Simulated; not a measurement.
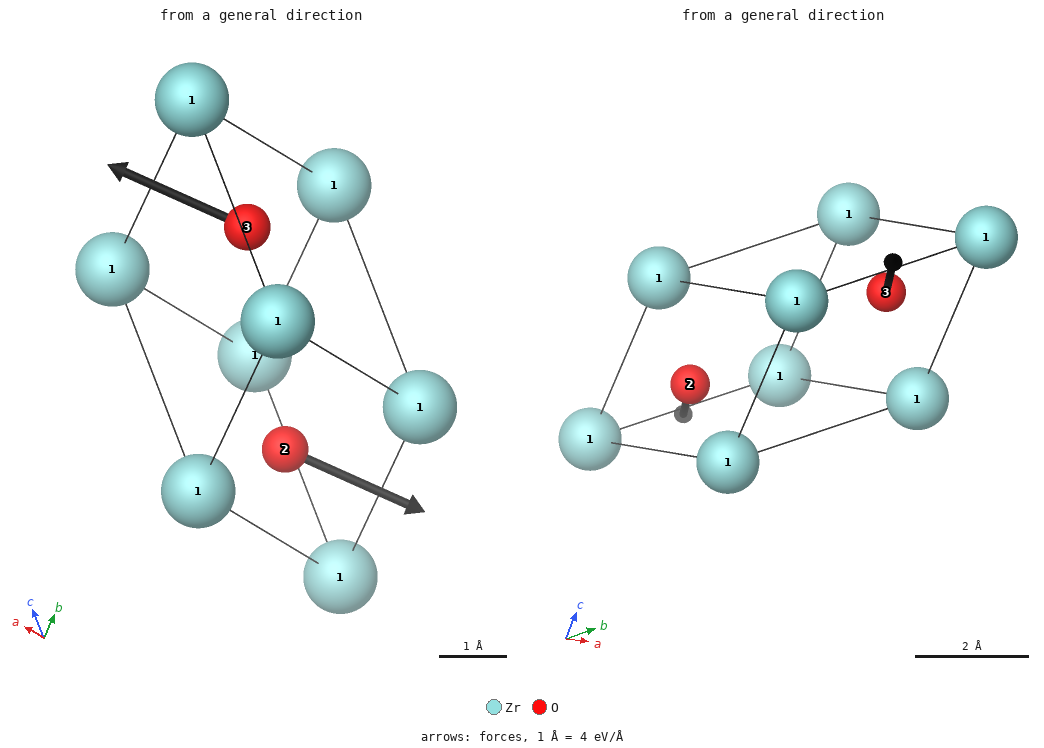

Drawn in the spheres-only manner and seen from two general directions. The simulation cell is outlined; an atom on or near a face, edge or corner is repeated at each equivalent position. The arrows are the computed forces on the atoms.

System: ZrO2. Level of theory and settings: DFT PBE, scalar-relativistic, plane waves, PAW, a basis cut at 420 eV, 8×8×8 k-points, Gaussian smearing of 0.05 eV, no spin polarisation.

### Would an optimiser stop at this geometry?

No. The atoms still feel forces of up to about 7.9 eV/Å, far above a usual threshold of 0.01 to 0.03 eV/Å.

### On which atom is the force largest?

O2 and O3, about 7.9 eV/Å.

It derives from a structure as deposited in the Crystallography Open Database. The cell was then strained or its atoms displaced on purpose. A calculation with the program used it as input.

Time and hardware: the PBE single point behind this (3 atoms in its input) took 0.6 s on 2 threads of AMD EPYC 9R45 (Zen 5), with a peak memory of 0.39 GiB. The host was shared with other jobs. The program was a development build.
